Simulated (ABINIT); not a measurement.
**Dielectric calculation, with input and output: RbCl (part 1 of 2)**

The run: dielectric calculation of RbCl (2 atoms in the cell). Method and program: Kohn-Sham DFT of a periodic cell, PBEsol, PseudoDojo NC SR PBEsol v0.4.1 standard, no spin polarisation (ABINIT 10.8.3).

The structure derives from an entry of the Crystallography Open Database.

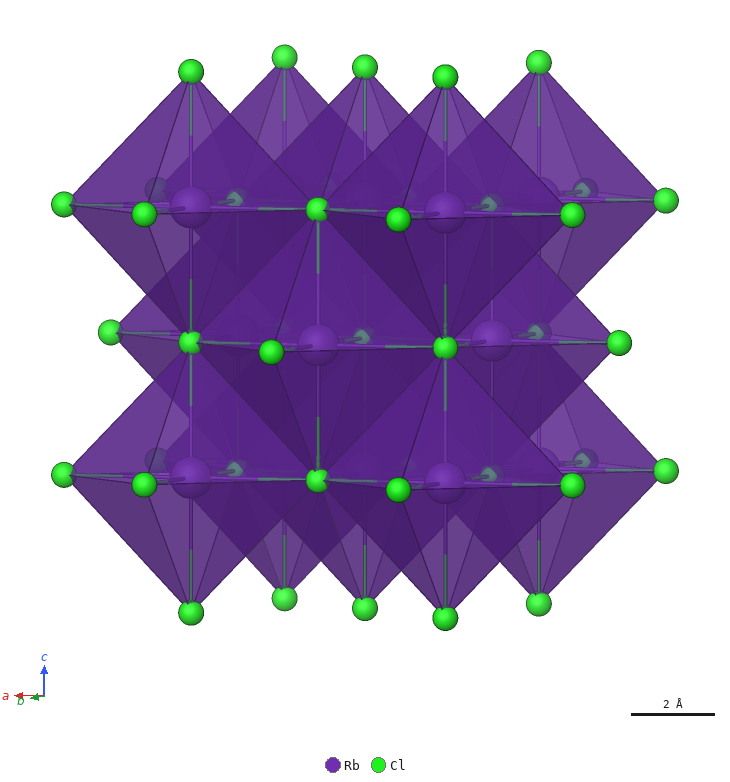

Fig. 1: The input geometry (polyhedral view of the cell 4 times as large as that of the calculation, set on its symmetry axes, seen at an oblique angle; polyhedra are completed across the faces of the cell).

Summary:

```csv
quantity,value
outcome,converged
space group (tolerance 0.01 Å),Fm-3m (225)
electrons treated,16
free energy,−1184.9423 eV
Fermi energy of the self-consistent step,−1.615 eV
pressure,−0.24 GPa
largest force (length of the vector),under 0.001 eV/Å
"ε∞ (xx, yy, zz)","2.32, 2.32, 2.32"
Born charges (mean of the diagonal),Rb1 (1.14 e); Cl2 (−1.14 e)
hardware,"1 thread of Arm Neoverse V2, 24 GiB of memory available, shared host"
wall time,36 s
peak memory,0.09 GiB
```

Points of doubt noted for this run: cutoff too low for stress; k mesh coarse for field response. The k-point mesh may be coarse for a cell of this size, so the results may not be converged.

Input file:
```
# Datasets
ndtset 3

# Pseudopotentials
pp_dirpath "./"
pseudos "Rb.upf, Cl.upf"

# Structure
acell 3*1.0 Angstrom
rprim
     0.0000000000     3.2740000000     3.2740000000
     3.2740000000     0.0000000000     3.2740000000
     3.2740000000     3.2740000000     0.0000000000
ntypat 2
znucl 37 17
natom 2
typat 1 2
xred
            0.0            0.0            0.0
            1/2            1/2            1/2

# Plane-wave basis
ecut 25.0

# k points
ngkpt 2 2 2
nshiftk 4
shiftk
     0.5000000000     0.5000000000     0.5000000000
     0.5000000000     0.0000000000     0.0000000000
     0.0000000000     0.5000000000     0.0000000000
     0.0000000000     0.0000000000     0.5000000000

# Exchange and correlation
ixc -116133

# Bands and occupations
nband 8
occopt 1

# SCF cycle
nstep 80
diemac 6.0

# Output
prteig 0
prtebands 0
prtwf 0
prtden 0
prtpot 0

# Dataset 1: ground state
kptopt1 1
tolvrs1 1.0e-15
prtwf1 1

# Dataset 2: derivatives of the wave functions by k
iscf2 -3
rfelfd2 2
rfdir2 1 1 1
getwfk2 1
kptopt2 2
nqpt2 1
qpt2 0.0 0.0 0.0
tolwfr2 1.0e-18
prtwf2 1

# Dataset 3: response at q = 0 to electric field
rfelfd3 3
rfdir3 1 1 1
getwfk3 1
getddk3 2
kptopt3 2
nqpt3 1
qpt3 0.0 0.0 0.0
tolvrs3 1.0e-8
```

File mrgddb.in:
```
merged_DDB
RbCl
2
runo_DS1_DDB
runo_DS3_DDB
```

File anaddb.abi:
```
ddb_filepath "merged_DDB"
output_file "anaddb.abo"
outdata_prefix "ana"
asr 2
chneut 1
dipdip 1
dieflag 2
enunit 0
```

Launch command:
```bash
abinit run.abi > log 2>&1
mrgddb < mrgddb.in > mrgddb.log 2>&1
anaddb anaddb.abi > anaddb.log 2>&1
```

What the program printed:
```
.Version 10.8.3 of ABINIT
 DATASET    1 : space group Fm -3 m (#225); Bravais cF (face-center cubic)
================================================================================
 Values of the parameters that define the memory need for DATASET  1.
     intxc =       0    ionmov =       0      iscf =       7    lmnmax =       6
     lnmax =       6     mgfft =      40  mpssoang =       3    mqgrid =    3001
     natom =       2  nloc_mem =       1    nspden =       1   nspinor =       1
    nsppol =       1      nsym =      48    n1xccc =    2501    ntypat =       2
    occopt =       1   xclevel =       2
       mpw =        2831          nfft =       64000          nkpt =           2
================================================================================
================================================================================

 DATASET    2 : space group Fm -3 m (#225); Bravais cF (face-center cubic)
================================================================================
 Values of the parameters that define the memory need for DATASET  2 (RF).
     intxc =       0      iscf =      -3    lmnmax =       6     lnmax =       6
     mgfft =      40  mpssoang =       3    mqgrid =    3001     natom =       2
  nloc_mem =       1    nspden =       1   nspinor =       1    nsppol =       1
      nsym =      48    n1xccc =    2501    ntypat =       2    occopt =       1
   xclevel =       2
      nfft =       64000          nkpt =          16
================================================================================
================================================================================

 DATASET    3 : space group Fm -3 m (#225); Bravais cF (face-center cubic)
================================================================================
 Values of the parameters that define the memory need for DATASET  3 (RF).
     intxc =       0      iscf =       7    lmnmax =       6     lnmax =       6
     mgfft =      40  mpssoang =       3    mqgrid =    3001     natom =       2
  nloc_mem =       1    nspden =       1   nspinor =       1    nsppol =       1
      nsym =      48    n1xccc =    2501    ntypat =       2    occopt =       1
   xclevel =       2
      nfft =       64000          nkpt =          16
================================================================================
================================================================================

--------------------------------------------------------------------------------
------------- Echo of variables that govern the present computation ------------
--------------------------------------------------------------------------------
 -outvars: echo values of preprocessed input variables --------
            acell      1.8897261259E+00  1.8897261259E+00  1.8897261259E+00 Bohr
              amu      8.54678000E+01  3.54527000E+01
           diemac      6.00000000E+00
             ecut      2.50000000E+01 Hartree
           getddk1          0
           getddk2          0
           getddk3          2
           getwfk1          0
           getwfk2          1
           getwfk3          1
             iscf1          7
             iscf2         -3
             iscf3          7
              ixc     -116133
           jdtset        1    2    3
           kptopt1          1
           kptopt2          2
           kptopt3          2
         kptrlatt        2   -2    2     -2    2    2     -2   -2    2
          kptrlen      2.47478533E+01
            natom           2
            nband1          8
            nband2          8
            nband3          8
           ndtset           3
            ngfft          40      40      40
             nkpt1          2
             nkpt2         16
             nkpt3         16
             nqpt1          0
             nqpt2          1
             nqpt3          1
            nstep          80
             nsym          48
           ntypat           2
        optdriver1          0
        optdriver2          1
        optdriver3          1
           prtden           0
        prtebands           0
           prteig           0
            prtwf1          1
            prtwf2          1
            prtwf3          0
           rfelfd1          0
           rfelfd2          2
           rfelfd3          3
            rprim      0.0000000000E+00  3.2740000000E+00  3.2740000000E+00
                       3.2740000000E+00  0.0000000000E+00  3.2740000000E+00
                       3.2740000000E+00  3.2740000000E+00  0.0000000000E+00
           shiftk      5.00000000E-01  5.00000000E-01  5.00000000E-01
          spgroup         225
           tolvrs1     1.00000000E-15
           tolvrs2     0.00000000E+00
           tolvrs3     1.00000000E-08
           tolwfr1     0.00000000E+00
           tolwfr2     1.00000000E-18
           tolwfr3     0.00000000E+00
            typat      1  2
           xangst      0.0000000000E+00  0.0000000000E+00  0.0000000000E+00
                       3.2740000000E+00  3.2740000000E+00  3.2740000000E+00
            xcart      0.0000000000E+00  0.0000000000E+00  0.0000000000E+00
                       6.1869633362E+00  6.1869633362E+00  6.1869633362E+00
             xred      0.0000000000E+00  0.0000000000E+00  0.0000000000E+00
                       5.0000000000E-01  5.0000000000E-01  5.0000000000E-01
            znucl       37.00000   17.00000

================================================================================

 chkinp: Checking input parameters for consistency, jdtset=   1.

 chkinp: Checking input parameters for consistency, jdtset=   2.

 chkinp: Checking input parameters for consistency, jdtset=   3.

================================================================================
== DATASET  1 ==================================================================

--- !DatasetInfo
iteration_state: {dtset: 1, }
dimensions: {natom: 2, nkpt: 2, mband: 8, nsppol: 1, nspinor: 1, nspden: 1, mpw: 2831, }
cutoff_energies: {ecut:  25.0, pawecutdg:  -1.0, }
electrons: {nelect:   1.60000000E+01, charge:   0.00000000E+00, occopt:   1.00000000E+00, tsmear:   1.00000000E-02, }
meta: {optdriver: 0, ionmov: 0, optcell: 0, iscf: 7, paral_kgb: 0, }
...

 Real(R)+Recip(G) space primitive vectors, cartesian coordinates (Bohr,Bohr^-1):
 R(1)=  0.0000000  6.1869633  6.1869633  G(1)= -0.0808151  0.0808151  0.0808151
 R(2)=  6.1869633  0.0000000  6.1869633  G(2)=  0.0808151 -0.0808151  0.0808151
 R(3)=  6.1869633  6.1869633  0.0000000  G(3)=  0.0808151  0.0808151 -0.0808151
 Unit cell volume ucvol=  4.7365554E+02 bohr^3
 Angles (23,13,12)=  6.00000000E+01  6.00000000E+01  6.00000000E+01 degrees

 getcut: wavevector=  0.0000  0.0000  0.0000  ngfft=  40  40  40
         ecut(hartree)=     25.000   => boxcut(ratio)=   2.03110

--- Pseudopotential description ------------------------------------------------
- pspini: atom type   1  psp file is ./Rb.upf
  37.00000   9.00000  180301                  znucl, zion, pspdat
12 -116133 2 -1 2280                          pspcod,pspxc,lmax,lloc,mmax
     nproj     2     2     2

- pspini: atom type   2  psp file is ./Cl.upf
  17.00000   7.00000  180301                  znucl, zion, pspdat
12 -116133 2 -1 1028                          pspcod,pspxc,lmax,lloc,mmax
     nproj     2     2     2

   6.95027416E+02                                ecore*ucvol(ha*bohr**3)
--------------------------------------------------------------------------------

================================================================================

--- !BeginCycle
iteration_state: {dtset: 1, }
solver: {iscf: 7, nstep: 80, nline: 4, wfoptalg: 0, }
tolerances: {tolvrs: 1.00E-15, }
...

     iter   Etot(hartree)      deltaE(h)  residm     vres2
 ETOT  1  -43.522981200041    -4.352E+01 1.886E-02 1.014E+02
 ETOT  2  -43.541554416271    -1.857E-02 1.423E-06 1.765E+01
 ETOT  3  -43.545733095331    -4.179E-03 2.257E-05 8.980E-01
 ETOT  4  -43.545824239856    -9.114E-05 9.327E-07 1.644E-02
 ETOT  5  -43.545824905906    -6.661E-07 4.173E-09 1.551E-03
 ETOT  6  -43.545825030923    -1.250E-07 1.055E-09 8.858E-06
 ETOT  7  -43.545825031573    -6.501E-10 6.532E-12 9.340E-08
 ETOT  8  -43.545825031580    -7.091E-12 2.635E-14 3.815E-09
 ETOT  9  -43.545825031580     1.421E-13 2.450E-15 1.083E-10
 ETOT 10  -43.545825031581    -1.378E-12 1.492E-16 8.281E-13
 ETOT 11  -43.545825031580     1.641E-12 6.804E-19 5.484E-15
 ETOT 12  -43.545825031581    -1.592E-12 3.837E-21 4.479E-17

 At SCF step   12       vres2   =  4.48E-17 < tolvrs=  1.00E-15 =>converged.

 Cartesian components of stress tensor (hartree/bohr^3)
  sigma(1 1)=  8.25483195E-06  sigma(3 2)=  0.00000000E+00
  sigma(2 2)=  8.25483195E-06  sigma(3 1)=  0.00000000E+00
  sigma(3 3)=  8.25483195E-06  sigma(2 1)=  0.00000000E+00

--- !ResultsGS
iteration_state: {dtset: 1, }
comment   : Summary of ground state results
lattice_vectors:
- [  0.0000000,   6.1869633,   6.1869633, ]
- [  6.1869633,   0.0000000,   6.1869633, ]
- [  6.1869633,   6.1869633,   0.0000000, ]
lattice_lengths: [   8.74969,    8.74969,    8.74969, ]
lattice_angles: [ 60.000,  60.000,  60.000, ] # degrees, (23, 13, 12)
lattice_volume:   4.7365554E+02
convergence: {deltae: -1.592E-12, res2:  4.479E-17, residm:  3.837E-21, diffor: null, }
etotal    :  -4.35458250E+01
entropy   :   0.00000000E+00
fermie    :  -5.93485023E-02
cartesian_stress_tensor: # hartree/bohr^3
- [  8.25483195E-06,   0.00000000E+00,   0.00000000E+00, ]
- [  0.00000000E+00,   8.25483195E-06,   0.00000000E+00, ]
- [  0.00000000E+00,   0.00000000E+00,   8.25483195E-06, ]
pressure_GPa:  -2.4287E-01
xred      :
- [  0.0000E+00,   0.0000E+00,   0.0000E+00, Rb]
- [  5.0000E-01,   5.0000E-01,   5.0000E-01, Cl]
cartesian_forces: # hartree/bohr
- [ -0.00000000E+00,  -0.00000000E+00,  -0.00000000E+00, ]
- [ -0.00000000E+00,  -0.00000000E+00,  -0.00000000E+00, ]
force_length_stats: {min:   0.00000000E+00, max:   0.00000000E+00, mean:   0.00000000E+00, }
...

 Integrated electronic density in atomic spheres:
 ------------------------------------------------
 Atom  Sphere_radius  Integrated_density
    1        2.00000          6.02130237
    2        2.00000          5.06115581
================================================================================

 ----iterations are completed or convergence reached----

 Mean square residual over all n,k,spin=   18.647E-22; max=  38.373E-22
 reduced coordinates (array xred) for    2 atoms
       0.000000000000      0.000000000000      0.000000000000
       0.500000000000      0.500000000000      0.500000000000
 rms dE/dt=  0.0000E+00; max dE/dt=  0.0000E+00; dE/dt below (all hartree)
    1       0.000000000000      0.000000000000      0.000000000000
    2       0.000000000000      0.000000000000      0.000000000000

 cartesian coordinates (angstrom) at end:
    1      0.00000000000000     0.00000000000000     0.00000000000000
    2      3.27400000000000     3.27400000000000     3.27400000000000

 cartesian forces (hartree/bohr) at end:
    1     -0.00000000000000    -0.00000000000000    -0.00000000000000
    2     -0.00000000000000    -0.00000000000000    -0.00000000000000
 frms,max,avg= 0.0000000E+00 0.0000000E+00   0.000E+00  0.000E+00  0.000E+00 h/b

 cartesian forces (eV/Angstrom) at end:
    1     -0.00000000000000    -0.00000000000000    -0.00000000000000
    2     -0.00000000000000    -0.00000000000000    -0.00000000000000
 frms,max,avg= 0.0000000E+00 0.0000000E+00   0.000E+00  0.000E+00  0.000E+00 e/A
 length scales=  1.889726125908  1.889726125908  1.889726125908 bohr
              =  1.000000000000  1.000000000000  1.000000000000 angstroms
 Fermi (or HOMO) energy (hartree) =  -0.05935   Average Vxc (hartree)=  -0.28464
 Eigenvalues (hartree) for nkpt=   2  k points:
 kpt#   1, nband=  8, wtk=  0.75000, kpt= -0.2500  0.5000  0.0000 (reduced coord)
  -0.92778   -0.49326   -0.34769   -0.34473   -0.34420   -0.07318   -0.06345   -0.06098
 prteigrs : prtvol=0 or 1, do not print more k-points.

--- !EnergyTerms
iteration_state     : {dtset: 1, }
comment             : Components of total free energy in Hartree
kinetic             :  1.28488181392924E+01
hartree             :  7.79586164147285E+00
xc                  : -1.14861850918449E+01
Ewald energy        : -2.96324049971406E+01
psp_core            :  1.46736891014119E+00
local_psp           : -2.56450959101863E+01
non_local_psp       :  1.10581227668408E+00
total_energy        : -4.35458250315813E+01
total_energy_eV     : -1.18494226433427E+03
band_energy         : -5.30263089430626E+00
...

 Cartesian components of stress tensor (hartree/bohr^3)
  sigma(1 1)=  8.25483195E-06  sigma(3 2)=  0.00000000E+00
  sigma(2 2)=  8.25483195E-06  sigma(3 1)=  0.00000000E+00
  sigma(3 3)=  8.25483195E-06  sigma(2 1)=  0.00000000E+00

-Cartesian components of stress tensor (GPa)         [Pressure= -2.4287E-01 GPa]
- sigma(1 1)=  2.42865541E-01  sigma(3 2)=  0.00000000E+00
- sigma(2 2)=  2.42865541E-01  sigma(3 1)=  0.00000000E+00
- sigma(3 3)=  2.42865541E-01  sigma(2 1)=  0.00000000E+00

================================================================================
== DATASET  2 ==================================================================
```
